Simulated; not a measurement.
Structure data:

```
Mo S
1.0
     3.17105    0.00000    0.00000
    -1.58553    2.74621    0.00000
     0.00000    0.00000    6.80969
Mo S
1 2
Direct
  0.00000 0.00000 0.00000
  0.33333 0.66667 0.22857
  0.33333 0.66667 0.77143
```

Question: Describe what this structure looks like.

Answer: The material is MoS2. Its lattice is primitive hexagonal, its space group P-6m2 (No. 187). In the cell are 1 Mo, 2 S, which makes 1 formula unit. Each Mo has six S in a trigonal prismatic arrangement at 2.40 Å. The coordination shell of S holds three Mo in a trigonal pyramidal arrangement at 2.40 Å. Some metal-metal contacts may not be counted. The contacts within bonding distance build MoS2 layers parallel to (001).

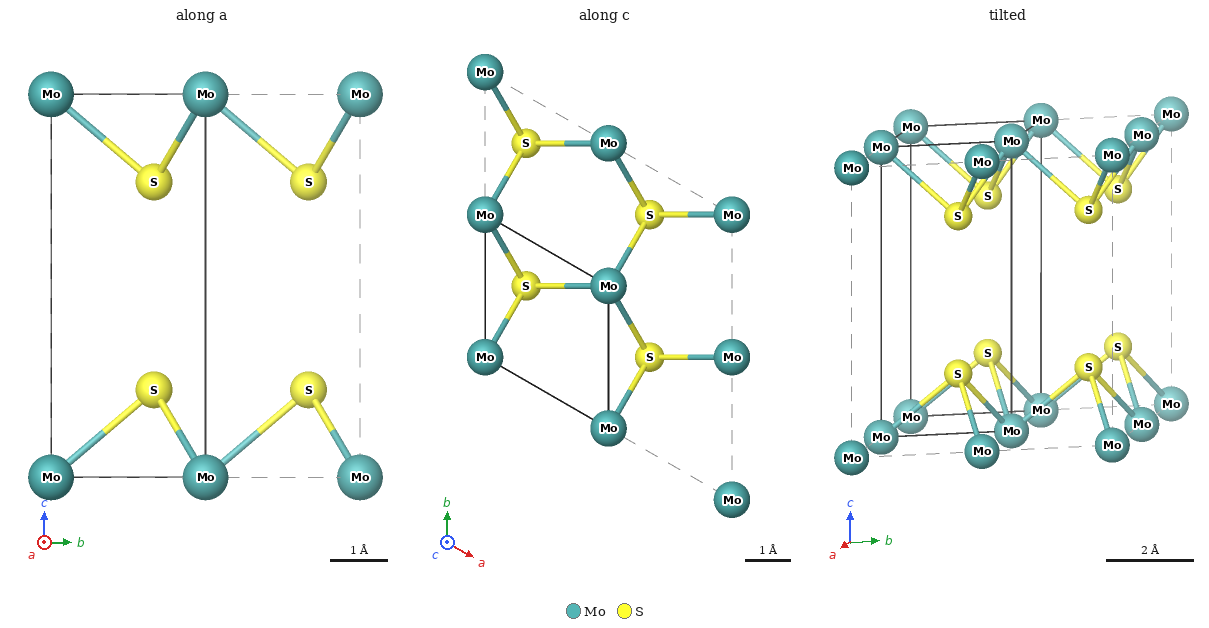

Ball-and-stick drawing of the structure, looking along the a axis, along the c axis and slightly off an axis. A 2×2×1 array of cells is drawn; the conventional unit cell has the solid edges. Colours: molybdenum teal, sulfur yellow.

Origin of the cell: a structure listed in the Materials Project. Earlier steps of the study may have refined or changed the cell and positions. The program was used for an electronic-structure calculation on it.

Timing: the run behind this (3 atoms in its input) took 2.6 min (wall time) on 2 threads of Arm Neoverse V2, with a peak memory of 0.71 GiB. The command was `dft run input.yaml --threads 2 --pin off --max-ram 3686MiB --backend cpu --events-out ev --progress --plain --runs-dir out`. The host was shared with other jobs. The program was a development build.
